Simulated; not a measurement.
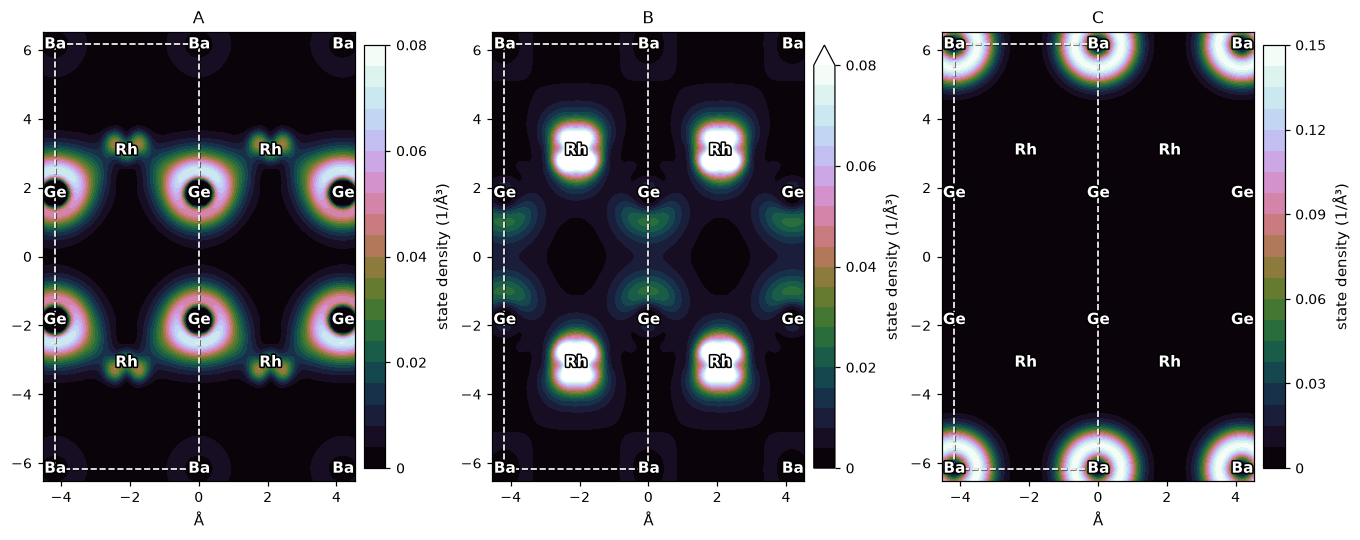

BaGe₂Rh₂: densities of the states in three energy windows, on the (100) plane of the conventional cell.

Space group I4/mmm; not relaxed (largest force 0.4 eV/Å). The cell comes from a database of computed structures, not from a measurement.

Level of theory: DFT PBE, scalar-relativistic, plane waves, PAW.

In a PAW calculation such maps are meaningful between the atoms, not at the nuclei.

> The windows, about the Fermi level, are −13.7 to −13.0 eV, −10.3 to −8.4 eV and −1.2 to 0.0 eV. Which panel shows which?

Panel A: −10.3 to −8.4 eV, a separate group of bands, mainly Ge 4s (65 %), Rh 4d (15 %) and Rh 5s (10 %).
Panel B: −1.2 to 0.0 eV, the filled states just under the Fermi level, mainly Rh 4d (50 %) and Ge 4p (40 %).
Panel C: −13.7 to −13.0 eV, a separate group of bands (semicore or deep states), mainly Ba 5p (95 %).
The characters are Löwdin shares on a minimal set of atomic orbitals.

Time and hardware: of two timed runs behind this (inputs of 5 atoms), the shorter took 60 s of wall time and the longer 82 s, on 2 threads of Arm Neoverse N1. The hosts were shared, and the program was a development build.
